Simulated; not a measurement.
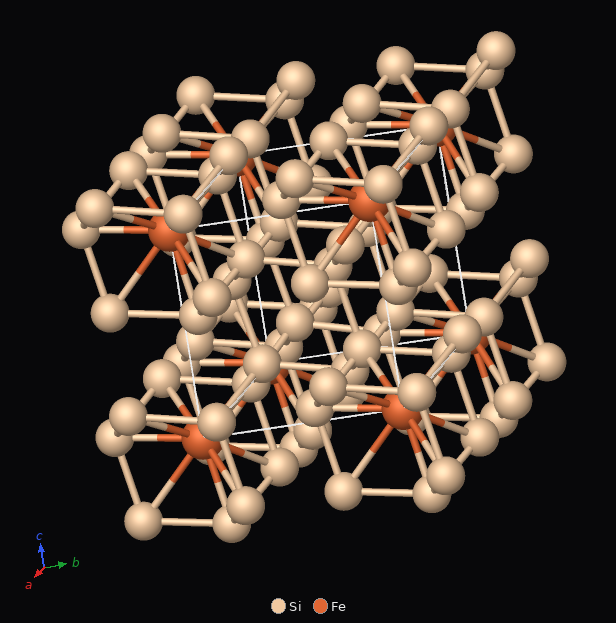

Figure: ball-and-stick view slightly off an axis. The wireframe shows the simulation cell. A few atoms beyond the faces are included.

Chemical formula FeSi₁₆. Space group: P1, with no symmetry beyond the lattice. Content of the cell: 1 Fe, 16 Si (Z = 1). About every Fe there are ten Si. The bonds build a three-dimensional framework.

The cell started as a structure listed in the Materials Project, repeated into a supercell with a point defect put in. Later steps of the study changed the cell or its atoms. It was set up as input for a calculation with the program.

The PBEsol path search behind this (17 atoms in its input) lasted 64 min of wall time on 4 threads of AMD EPYC 7B13 (Zen 3), with a peak memory of 2.6 GiB. The host was shared with other jobs. The program was a development build.
